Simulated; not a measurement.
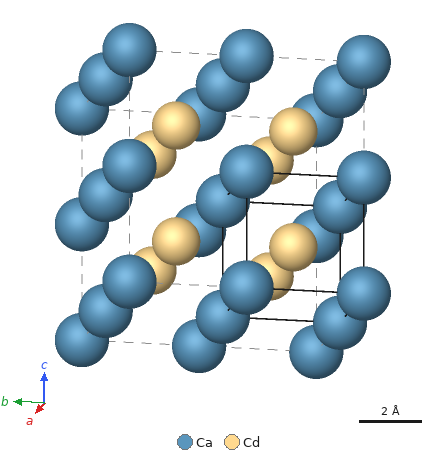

A spheres-only rendering, viewed from a general direction. The solid frame is a single conventional unit cell within a 2×2×2 block.

CaCd, space group Pm-3m (No. 221), a = 3.87 Å, b = 3.87 Å, c = 3.87 Å, α = 90.00°, β = 90.00°, γ = 90.00°.

Computational set-up: DFT PBE, scalar-relativistic, plane waves, PAW, a 420 eV plane-wave basis, k-points on a 12×12×12 grid, Gaussian smearing of 0.1 eV, no spin polarisation.

Metal or not?

A metal: bands cross the Fermi level.

Which way would the volume go on relaxing?

The computed pressure is -0.5 GPa (stretched: it would shrink).

Starting structure: a structure listed in the Materials Project. The cell was then strained or its atoms displaced on purpose. It was the input of a calculation with the program.

The PBE single point behind this (2 atoms in its input) took 11 s of wall time on one thread (processor not recorded). The program was a development build.
